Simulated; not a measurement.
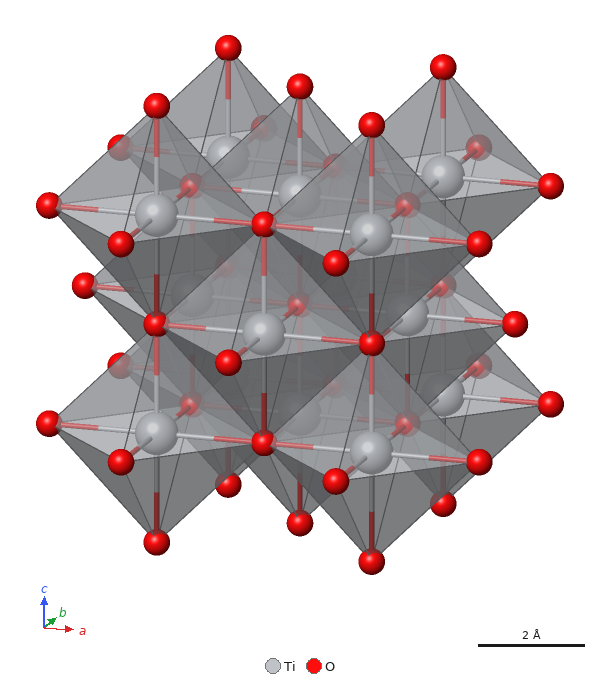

This is solid TiO (set up in Fm-3m). Style: polyhedral. Shown: the conventional cell (4 times the calculation's cell), slightly off an axis. Lengths and directions refer to the drawn axes.

The calculation used an electronic-structure code, DFT, PBE, PAW with the program's default frozen-core files, scalar-relativistic. (plane-wave cutoff 420 eV; k-point mesh 16 × 16 × 16; occupations fermi dirac; smearing width 0.08 eV; no spin polarisation)

Change: All lengths are scaled by −2.0 % (volume −5.9 %), the atoms keeping their fractional coordinates. No relaxation follows.

What is the effect?

Answer. The energy rises by 19.4 meV per atom. Pressure: −1.7 GPa before, 13.4 GPa after. All forces vanish by symmetry. Some distances before and after: O–Ti 2.147 → 2.103 Å. The space group stays Fm-3m (No. 225).

Drawn alike, the variant:

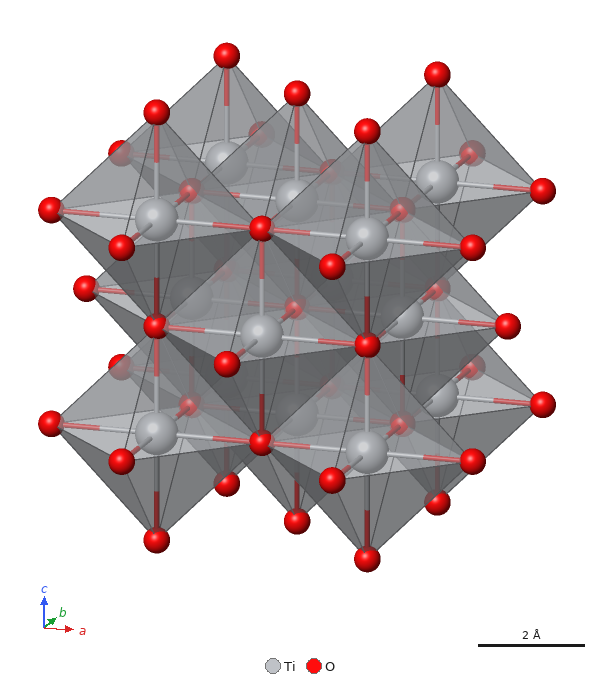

Of two timed runs behind this (inputs of 2 atoms), the shorter took 6.3 s of wall time and the longer 23 s, on one thread of Arm Neoverse N1. The hosts were shared, so the times are rough. The program was a development build.
